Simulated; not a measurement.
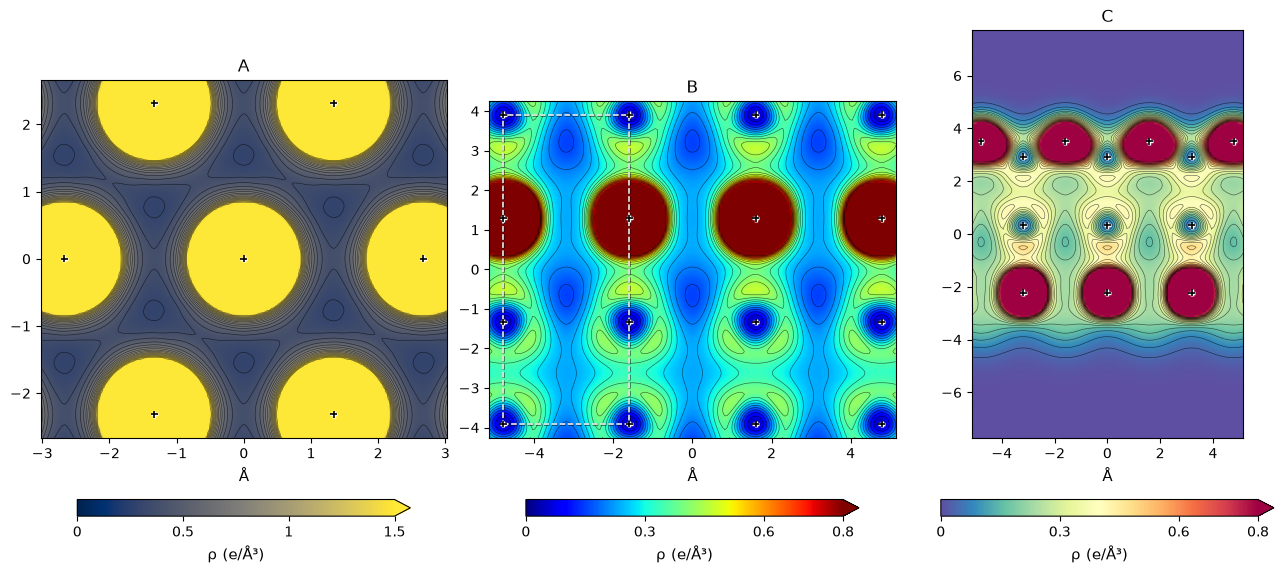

The valence electron density of 3 systems, each on a plane through atoms (crosses mark nuclei in the plane).

Computed with an electronic-structure code, DFT PBEsol, scalar-relativistic, plane waves, PAW.

System 1: Si4Mo2N (slab), the (010) plane of the calculation cell, a cut from vacuum to vacuum. Relaxed with some atoms held in place (force components of up to 0.5 eV/Å remain on those); computed without spin polarisation.

```xyz
7
Lattice="3.1901 0.0000 0.0000 0.0000 3.1901 0.0000 0.0000 0.0000 25.4908" Properties=species:S:1:pos:R:3 pbc="T T T"
Si    0.0000    0.0000    8.4999
Mo    1.5950    1.5950    9.7900
Si    0.0000    0.0000   11.0801
Si    1.5950    1.5950   12.3541
Mo    0.0000    0.0000   13.6524
Si    1.5950    1.5950   14.9550
N     0.0000    1.5950   15.5425
```

System 2: Rh, the (111) plane of the conventional cell. Space group Fm-3m; a structure from a database of computed crystals, not necessarily the ambient phase; computed without spin polarisation.

```
Rh
1.0
     3.78000    0.00000    0.00000
     0.00000    3.78000    0.00000
     0.00000    0.00000    3.78000
Rh
4
Direct
  0.00000 0.00000 0.00000
  0.50000 0.50000 0.00000
  0.50000 0.00000 0.50000
  0.00000 0.50000 0.50000
```

System 3: Si2Mo, the (010) plane of the conventional cell. Space group I4/mmm; computed without spin polarisation.

> Match each panel to its system.

Panel A is system 2, Rh: the plane holds Rh. Rh–Rh (2.67 Å): ρ is about 0.38 e/Å³ halfway. Panel B is system 3, Si2Mo: the plane holds Si and Mo. Si–Mo (2.62 Å): ρ at the midpoint is about 0.4 e/Å³. Panel C is system 1, Si4Mo2N: the plane holds Mo, Si and N. Si–N (1.70 Å): ρ is about 1.1 e/Å³ halfway.

Wall times: PBEsol single point (2 atoms), 14 s on one thread of AMD EPYC 7R43 (Zen 3); PBEsol relaxation (7 atoms), 1.8 min on one thread of Intel Xeon Platinum 8488C (Sapphire Rapids); PBEsol cell relaxation (3 atoms), 3.2 min on one thread of Arm Neoverse N1. Launch command: `dft run input.yaml --threads 1 --pin off --max-ram 2560MiB --backend cpu --events-out ev --progress --plain --runs-dir out`. Each time covers all that its run computed. The hosts were shared, and the program was a development build.
